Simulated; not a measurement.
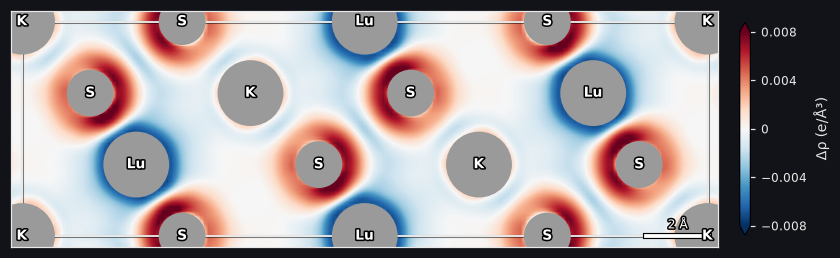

KLuS2: difference of two self-consistent densities at the same geometry, ρ(r2SCAN) − ρ(PBE), on the (110) plane of the conventional cell. Grey discs cover the cores, where the PAW densities can't be compared. Cores are masked to 1.0 Å (K), 1.0 Å (Lu) and 0.7 Å (S).

Space group R-3m.

Both runs: unnamed code, scalar-relativistic, plane waves and PAW, same cutoff, k-points and PAW files (made with PBE).

> How does the change of level move the electrons?

Against PBE, and outside the masked cores, the largest gain, 0.010 e/Å³, lies 0.8 Å from a sulfur nucleus, and the largest loss lies at the edge of the masked core of Lu.
- Bader charges are K +0.79, Lu +1.92 and S −1.35 e with PBE and K +0.81, Lu +2.00 and S −1.41 e with r2SCAN.
- At this volume the pressure is 1 GPa with PBE and 0 GPa with r2SCAN.
- The gap on the mesh is 2.32 eV with PBE and 2.71 eV with r2SCAN.

Time and hardware: of two timed runs behind this (inputs of 4 atoms), the shorter needed 60 s of wall time and the longer 75 s, on one thread of AMD EPYC 7R43 (Zen 3). The hosts were shared with other jobs. The program was a development build.
